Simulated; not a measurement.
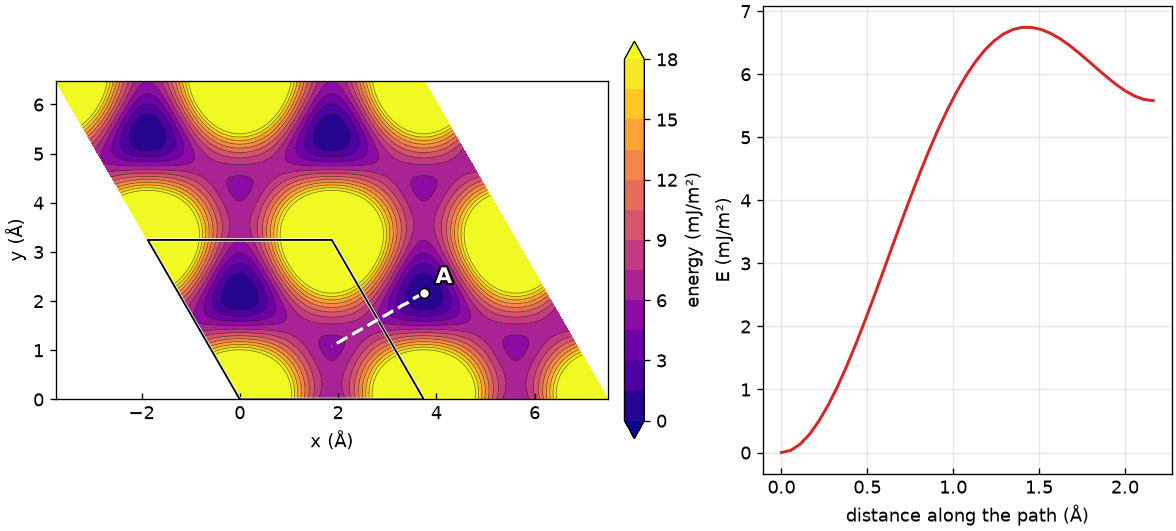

A bilayer of two SnSeS sheets (1T type) (6 atoms in the cell). The upper layer of a bilayer is slid over the lower one; relaxed at each slide: nothing; the origin of the map has Se4 above S3; the distance between the facing planes is held at 3.72 Å. Places are given modulo a cell vector. The map is drawn in real space over the plane of the slide. The scan uses a 6 × 6 grid; 10 points were computed and 26 follow by symmetry. Energies: mJ/m², counted from the lowest grid point. At a held distance the lowest stacking need not be the one that binds best once the distance relaxes. These are results of DFT PBE+D3(BJ), scalar-relativistic, plane waves, PAW, not measurements. Settings: cutoff 420 eV, k-mesh 9×9×1, gaussian smearing 0.05 eV, no spin polarisation.

The picture shows filled contours, a line along the lowest path, the outline of one cell of the 2 × 2 shown, one colour for all values above the top of the scale, the energy along the path at the right, the start A. Between grid points the surface is interpolated.

**Describe the path and its barrier.**

The easiest path leads from the well at (2/6, 4/6) of the cell vectors to the well at (4/6, 2/6) of the cell vectors, about 5.6 mJ/m² higher. Its highest point lies about 6.7 mJ/m² above the bottom of the first well on the interpolated surface, at about (0.90, 0.45) of the cell vectors. Seen from the upper well the barrier is about 1.2 mJ/m². This is the barrier on the constrained surface; relaxing the other coordinates would change it.

The run behind this (6 atoms in its input) took 3.1 min of wall time on 4 threads of Arm Neoverse N1. The command was `dft run input.yaml --threads 4 --pin off --max-ram 12288MiB --backend cpu --events-out ev --progress --plain --runs-dir out`. The host was shared, and the program was a development build.
